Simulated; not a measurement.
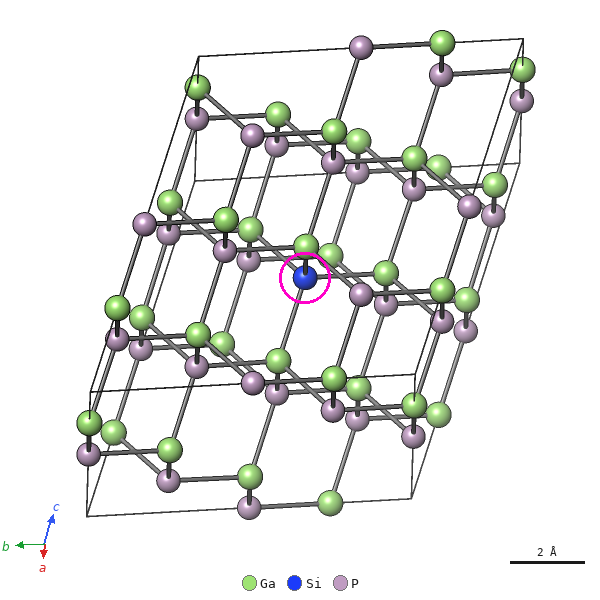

Ball-and-stick representation of a periodic structure, projected from a general direction. The edges of the supercell are marked. The host is GaP, in a cell of 32 sites, and the cell carries a charge of -1. A ring marks the defect's site.

Describe the defect.

Silicon on a phosphorus site (a substitutional impurity). It is bonded to four Ga in a tetrahedral arrangement at about 2.4 Å.

The atoms were relaxed in the host's cell with the program, DFT PBE, scalar-relativistic, plane waves, PAW.

The PBE relaxation behind this took 98 s of wall time on 4 threads of Intel Xeon Platinum 8259CL (Skylake/Cascade Lake). Shared machine; development build.
